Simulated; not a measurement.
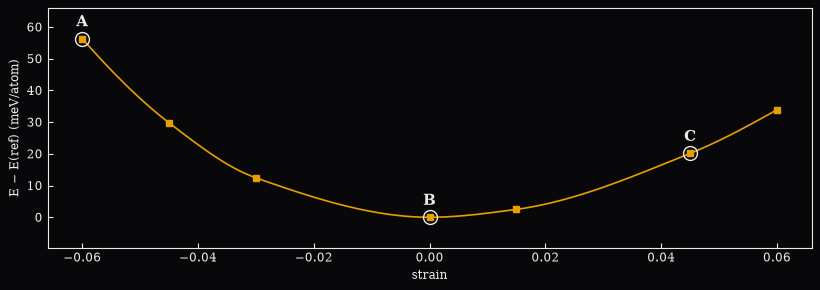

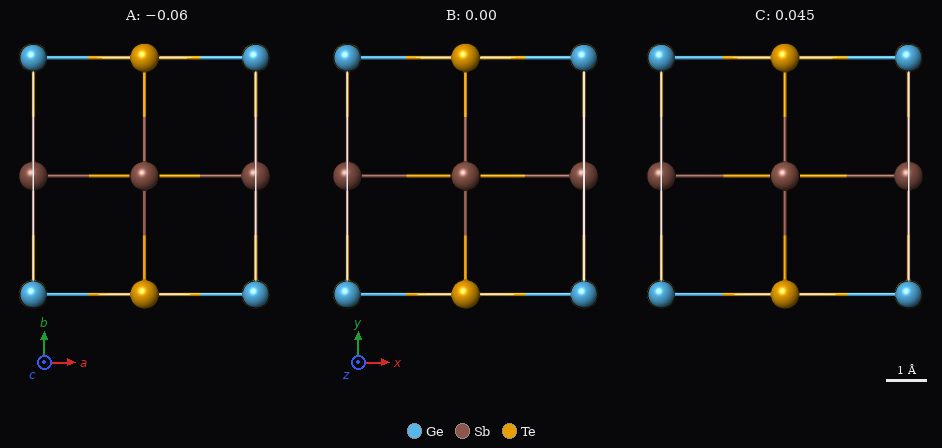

Solid GeSb2Te4 (I-4m2): the cell is strained along x alone, with the atoms kept at their fractional coordinates. x, y and z are the Cartesian axes of the input. The lettered frames are marked on the plot. The picture is a ball-and-stick view of the conventional cell (2 times the calculation's cell), seen along the c axis. Lengths and directions refer to the drawn axes.

Method: DFT PBEsol, scalar-relativistic, plane waves, PAW. Settings: plane-wave cutoff 420 eV; k-point mesh 10 × 10 × 10; occupations gaussian; smearing width 0.15 eV; no spin polarisation. Energies (free energies at the smearing named) are counted from the relaxed crystal.

What does the scan show?

Of the computed points the lowest is at the strain 0.00, 0.0 meV/atom. At the ends of the scan the energy is 56.3 meV/atom (−0.06) and 33.9 meV/atom (0.06). The distortion takes the space group from I-4m2 to Imm2. At the strain −0.06 the cell of the drawing goes a 6.014 → 5.653 Å.

The computed points:

| strain | E − E(ref) (meV/atom) |
| --- | --- |
| −0.060 | 56.3 |
| −0.045 | 29.8 |
| −0.030 | 12.4 |
| 0.000 | 0.0 |
| 0.015 | 2.5 |
| 0.045 | 20.1 |
| 0.060 | 33.9 |

Run times: 7 of the runs behind this (PBEsol single point; inputs of 7 atoms) took 41 to 60 s of wall time each (median 44 s), on 2 threads of Intel Xeon 6975P-C (Granite Rapids). Launch command: `dft run input.yaml --threads 2 --pin off --max-ram 5120MiB --backend cpu --events-out ev --progress --plain --runs-dir out`. The hosts were shared, so the times are rough. The program was a development build.
